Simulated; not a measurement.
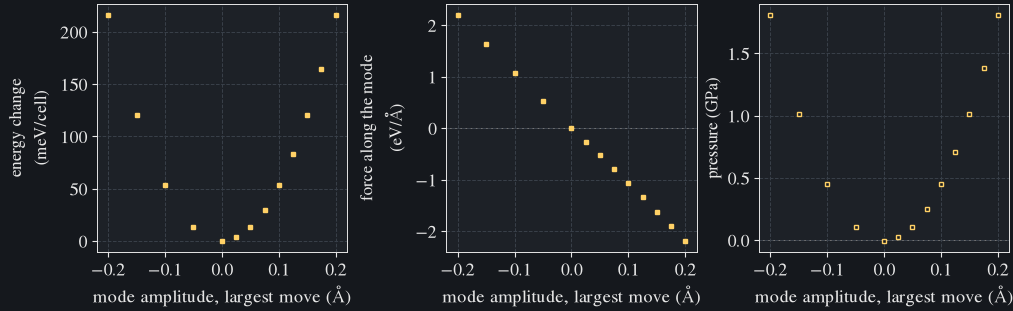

Computed with an electronic-structure code: a normal mode of the cell frozen into a crystal at growing amplitude, by plane-wave density functional theory with PAW datasets, free energies less that of the undisturbed cell, pressure positive in compression; scalar-relativistic. Level: PBE with D3(BJ), no spin polarisation.

wave cutoff 420 eV; k mesh 12×12×10; occupations Gaussian; smearing width 0.15 eV; k shift (0, 0, 0) (mesh steps); start relaxed.

Structure:
```
CELL_PARAMETERS angstrom
3.83710 0.00000 0.00000
0.00000 3.83710 0.00000
0.00000 0.00000 4.76213
ATOMIC_POSITIONS crystal
Sn 0.00000 0.50000 0.24324
Sn 0.50000 0.00000 0.75676
O 0.00000 0.00000 0.00000
O 0.50000 0.50000 0.00000
```

Displacement pattern for amplitude 1 (x, y, z for each atom, in the order of the cell):
| atom | x | y | z |
| --- | --- | --- | --- |
| Sn1 | 0.71 | 0.71 | 0.00 |
| Sn2 | −0.71 | −0.71 | 0.00 |
| O3 | −0.10 | 0.10 | 0.00 |
| O4 | 0.10 | −0.10 | 0.00 |

Energy change, force along the mode and pressure against mode amplitude for SnO, space group P4/nmm (No. 129).

The points at mode amplitude −0.15, −0.05, 0.1 and 0.2 follow from computed ones by symmetry.

The energy rises on both sides of the starting structure, which is therefore the lowest of these points. The energy change is 215.8 meV/cell at mode amplitude −0.200 Å and 215.8 meV/cell at 0.200 Å; the lowest computed point is at mode amplitude 0.000 Å (0.0 meV/cell). The force along the mode falls from 2.19 eV/Å at mode amplitude −0.200 Å to −2.19 eV/Å at 0.200 Å, and changes sign near 0.000 Å. The pressure goes from 1.806 GPa at mode amplitude −0.200 Å to 1.806 GPa at 0.200 Å, not monotonically, with a low of −0.007 GPa at 0.000 Å. The harmonic force constant k (E = k x²/2 near the start) is 10.6 eV/Å².

Time and hardware: 9 of the runs behind this (PBE+D3(BJ) single point; inputs of 4 atoms) took 10 to 19 s of wall time each (median 14 s), on 2 threads of AMD EPYC 7R43 (Zen 3) or Arm Neoverse V1. Launch command: `dft run input.yaml --threads 2 --pin off --max-ram 5120MiB --backend cpu --events-out ev --progress --plain --runs-dir out`. The hosts were shared, and the program was a development build.
